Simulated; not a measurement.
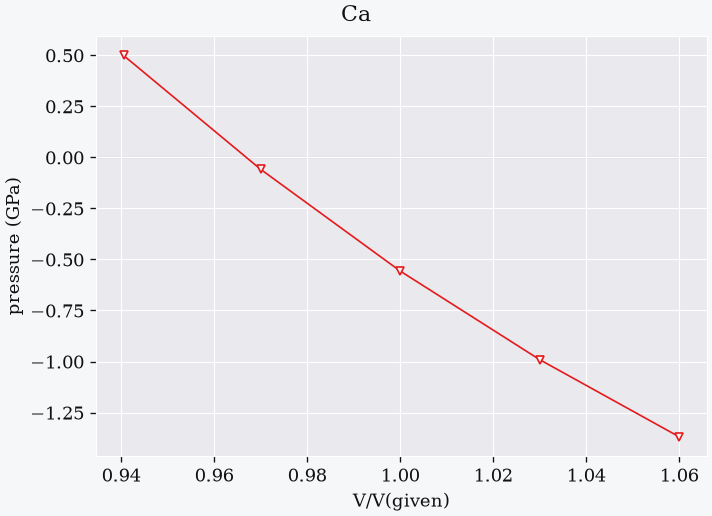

Figure. Pressure against V/V(given) for Ca, space group Fm-3m (No. 225).

V(given) is 43.63 Å³/atom.

The pressure falls from 0.499 GPa at V/V(given) 0.941 to −1.369 GPa at 1.060, and changes sign near 0.967. The volume at zero pressure from a fit of the pressures is 42.2 Å³/atom. The bulk modulus from that fit is 17.4 GPa.

Calculation: periodic Kohn-Sham DFT of a crystal at fixed atoms, scaled to the stated factor times the given cell; pressure positive in compression. Level: PBE.

| setting | value |
| --- | --- |
| method | frozen-core PAW |
| relativity | scalar |
| k mesh | 11×11×11 |
| occupations | Fermi–Dirac |
| smearing width | 0.05 eV |
| wave cutoff | 420 eV |
| PAW set | soft_2 |

Structure:
```yaml
crystal:
  lattice:
    - [0.00000, 2.79420, 2.79420]
    - [2.79420, 0.00000, 2.79420]
    - [2.79420, 2.79420, 0.00000]
  atoms:
    - { symbol: Ca, position: [0.00000, 0.00000, 0.00000] }
```

Input of one of the runs behind the figure:
```
crystal:
  lattice:
    - [0.0, 2.7942, 2.7942]
    - [2.7942, 0.0, 2.7942]
    - [2.7942, 2.7942, 0.0]
  atoms:
    - { symbol: Ca, position: [0.0, 0.0, 0.0] }
kpoints:
  mp_grid: { grid: [11, 11, 11] }
  band_path:
    path:
      - [0.0, 0.0, 0.0]
      - [0.5, 0.0, 0.5]
      - [0.625, 0.25, 0.625]
      - [0.375, 0.375, 0.75]
      - [0.0, 0.0, 0.0]
      - [0.5, 0.5, 0.5]
      - [0.5, 0.25, 0.75]
      - [0.5, 0.0, 0.5]
    npoints: 8
scf:
  occupations: { method: fermi_dirac, width: 0.05 }
hamiltonian:
  xc: pbe
  pseudopotentials: { kind: paw }
output:
  forces: true
  stress: true
  eigenvalues: true
  efg: { contact_densities: true }
  populations: true
  bader: true
  dos: { projected: true, de: 0.2, e_range: [-14, 8] }
```

Cost: 5 timed runs behind this needed 0.96 to 2.6 s of wall time each (median 0.96 s), on one thread (processor not recorded). The program was a development build.
